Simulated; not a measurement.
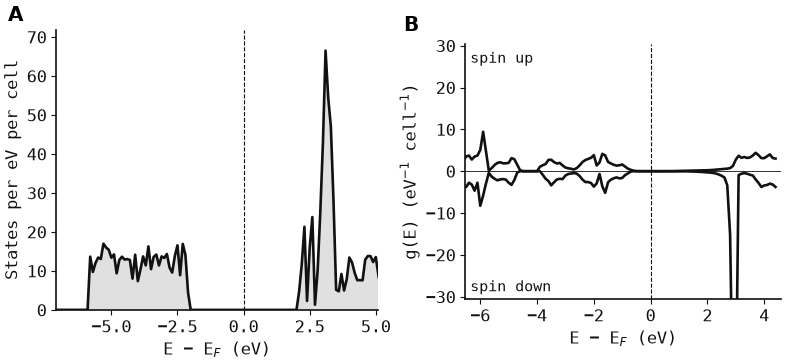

Two computed total densities of states (energies from the Fermi level, put mid-gap where there is a gap).

Q: Match each plot to its system.
1. LaNbO₄, space group C2/c, 12 atoms in the cell, LaNbO4 type; PBE, the program
2. GdSF, space group P4/nmm, 6 atoms in the cell, GdSF type; PBE+U, the program

A: A is 1 (LaNbO₄: gap 4.2 eV, 12 atoms in the cell); B is 2 (GdSF: gap 1.0 eV, 6 atoms in the cell).

Time and hardware: of two timed runs behind this (inputs of 6 to 12 atoms), the shorter took 7.3 s of wall time and the longer 69 s, on 4 threads of Arm Neoverse V1. The hosts were shared with other jobs. The program was a development build.
